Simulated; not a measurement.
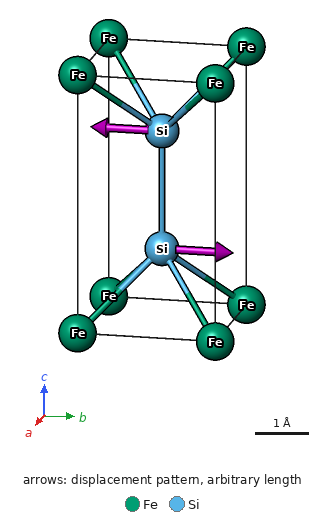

One vibrational mode of a crystal of FeSi₂ at the zone centre. The purple arrows are the displacements of the atoms (eigenvector over the root of the mass), of arbitrary overall length and sign. The picture is a ball-and-stick view of the cell of the calculation, seen slightly off an axis.

These are results of DFT PBE, scalar-relativistic, plane waves, PAW, not measurements. (plane-wave cutoff 420 eV; k-point mesh 18 × 18 × 10; occupations fermi dirac; smearing width 0.15 eV; no spin polarisation)

The frequencies depend somewhat on the k-mesh and the smearing.

Q: Give the symmetry, activity and frequency of this mode.

A: This is the E_g mode (doubly degenerate; one member of the set is drawn) at 222 cm⁻¹, the lowest optical level, Raman-active by symmetry. The Fe atoms stay at rest; atoms of one kind move against one another, with no net shift of their sublattice.

Run time: the PBE phonon run behind this took 3.1 min of wall time on one thread of Intel Xeon Platinum 8259CL (Skylake/Cascade Lake), with a peak memory of 1.5 GiB. The host was shared with other jobs. The program was a development build.
